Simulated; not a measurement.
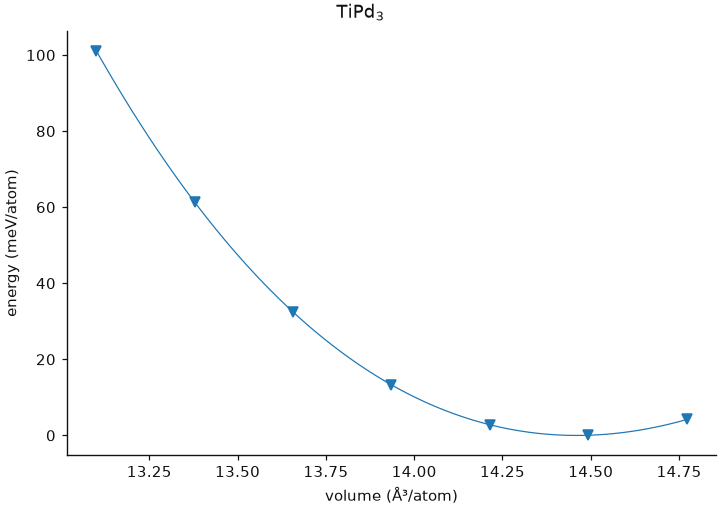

Plotted: energy against volume for TiPd₃, space group Pm-3m (No. 221).

Starting cell:
```cif
data_structure
_symmetry_space_group_name_H-M 'P 1'
_symmetry_Int_Tables_number 1
_cell_length_a 3.8200
_cell_length_b 3.8200
_cell_length_c 3.8200
_cell_angle_alpha 90.000
_cell_angle_beta 90.000
_cell_angle_gamma 90.000
_cell_volume 55.74
loop_
_atom_site_label
_atom_site_type_symbol
_atom_site_fract_x
_atom_site_fract_y
_atom_site_fract_z
_atom_site_occupancy
Pd1 Pd 0.50000 0.50000 0.00000 1
Pd2 Pd 0.50000 0.00000 0.50000 1
Pd3 Pd 0.00000 0.50000 0.50000 1
Ti1 Ti 0.00000 0.00000 0.00000 1
```

Computed with an electronic-structure code: all-electron LAPW DFT, no spin polarisation; energies at scaled volumes of the given cell, shape and fractions fixed, counted from the fit's minimum, third-order Birch-Murnaghan fit. Level: PBEsol.

| setting | value |
| --- | --- |
| k mesh | 7×7×7 |
| occupations | Fermi–Dirac |
| smearing width | 0.05 eV |
| potentials | all electron LAPW, scalar relativistic |
| program settings | basis error eV/atom 0.001 |

This calculation gives: equilibrium volume 14.46 Å³/atom and bulk modulus 208 GPa.

Now Pd is replaced by Al on all its sites, which gives TiAl₃ in the same structure. What happens?

The equilibrium volume rises from 14.46 to 15.38 Å³/atom (+6.4 %) and the bulk modulus falls from 208 to 111 GPa (−47 %).

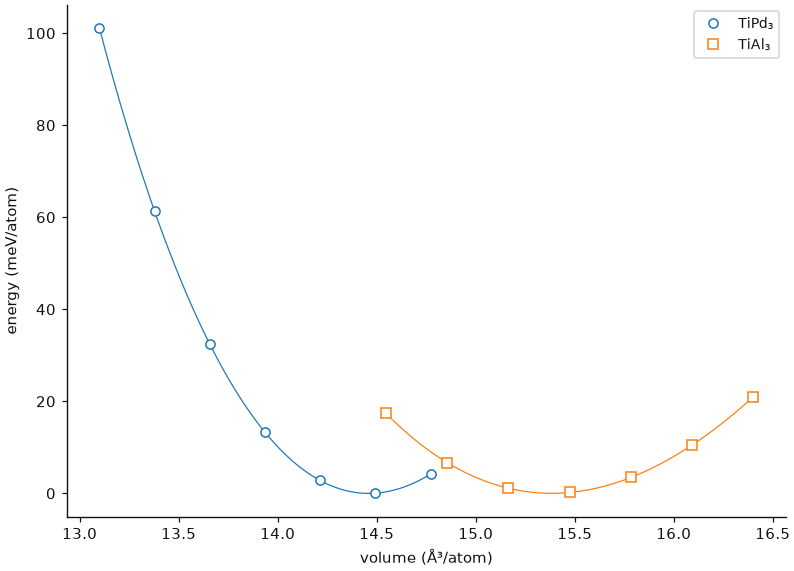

The two results together.

V0 and the bulk modulus come from third-order Birch–Murnaghan fits.

Time and hardware: of two timed runs behind this (PBEsol equation of state; inputs of 4 atoms), the shorter took 17 s of wall time and the longer 83 s, on 2 threads of Intel Xeon 6975P-C (Granite Rapids) or Intel Xeon Platinum 8488C (Sapphire Rapids). The hosts were shared with other jobs. The program was a development build.
